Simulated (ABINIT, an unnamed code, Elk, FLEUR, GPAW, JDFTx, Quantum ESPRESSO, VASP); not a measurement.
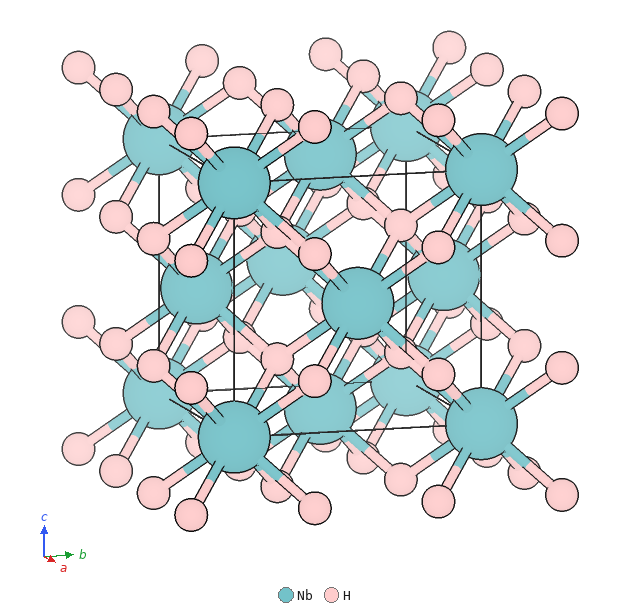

NbH2, fluorite (CaF₂ type), space group Fm-3m (No. 225), a = 4.563 Å, b = 4.563 Å, c = 4.563 Å, α = 90.00°, β = 90.00°, γ = 90.00° (7.92 Å³/atom). Crystal structure, ball-and-stick style, seen slightly off an axis. The conventional unit cell is outlined; an atom on or near a face, edge or corner is repeated at each equivalent position. Every bond is drawn to its end, so some atoms lie outside the box. The cell is a structure as deposited in the Crystallography Open Database.

The cell was scaled uniformly, at fixed shape and fractional positions, in eight programs or potential sets. Alike in all runs: functional PBE; k mesh 10 × 10 × 10 on the run's cell of 3 atoms; occupations fermi-dirac, width 0.05 eV; no spin polarisation; no spin-orbit coupling.

Energies from Quantum ESPRESSO (SSSP 1.3 efficiency):

```tsv
volume (Å³/atom)	E − E(lowest point) (meV/atom)
7.442	16.64
7.600	6.91
7.759	1.51
7.917	0.00
8.076	2.01
8.234	7.20
8.392	15.25
```

Fit a third-order Birch-Murnaghan equation of state to these points.

V0 = 7.90 Å³/atom (a0 = 4.560 Å), B0 = 179 GPa and B0′ = 4.1. V0 lies 0.2 % below the volume of the cell as given.

The same fit in all programs:

| program | V0 (Å³/atom) | a0 (Å) | B0 (GPa) | B0′ |
| --- | --- | --- | --- | --- |
| Quantum ESPRESSO (SSSP 1.3 efficiency) | 7.90 | 4.560 | 179 | 4.1 |
| ABINIT (JTH PAW PBE v2.0) | 7.89 | 4.558 | 179 | 4.1 |
| FLEUR (all-electron) | ? | ? | ? | ? |
| Elk (all-electron) | 7.90 | 4.559 | 179 | 4.1 |
| GPAW (PAW data 1.2.1) | 7.86 | 4.552 | 180 | 4.0 |
| unnamed-code LAPW (all-electron) | 7.90 | 4.559 | 179 | 4.1 |
| VASP (PBE potentials, release 64 Nb_sv, H) | 7.89 | 4.558 | 179 | 4.1 |
| JDFTx (PseudoDojo 0.5 standard) | 7.90 | 4.560 | 179 | 4.1 |

Estimate the row of FLEUR (all-electron).

V0 = 7.90 Å³/atom, a0 = 4.559 Å, B0 = 179 GPa and B0′ = 4.1. The other rows span 7.86 to 7.90 Å³/atom and 179 to 180 GPa.

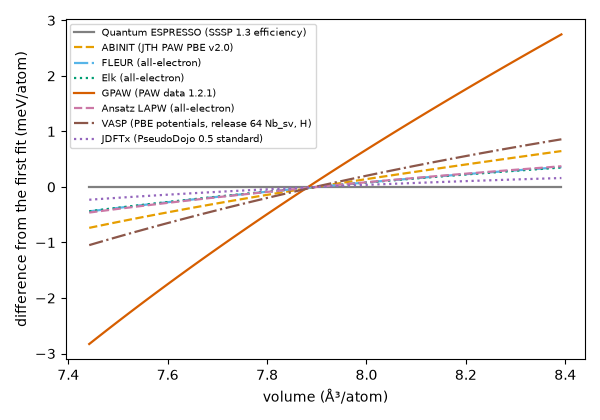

Each fitted curve, counted from its own minimum, less that of Quantum ESPRESSO (SSSP 1.3 efficiency). With one functional throughout, the spread comes from potentials, basis sets and numerical settings; B0′ is uncertain by a few tenths over so narrow a range.

Wall times with 3 atoms in the input: PBE equation of state in the unnamed code, 16 s on 2 threads. The hosts were shared, so the times are rough. The unnamed code was a development build. Quantum ESPRESSO was version 7.5.
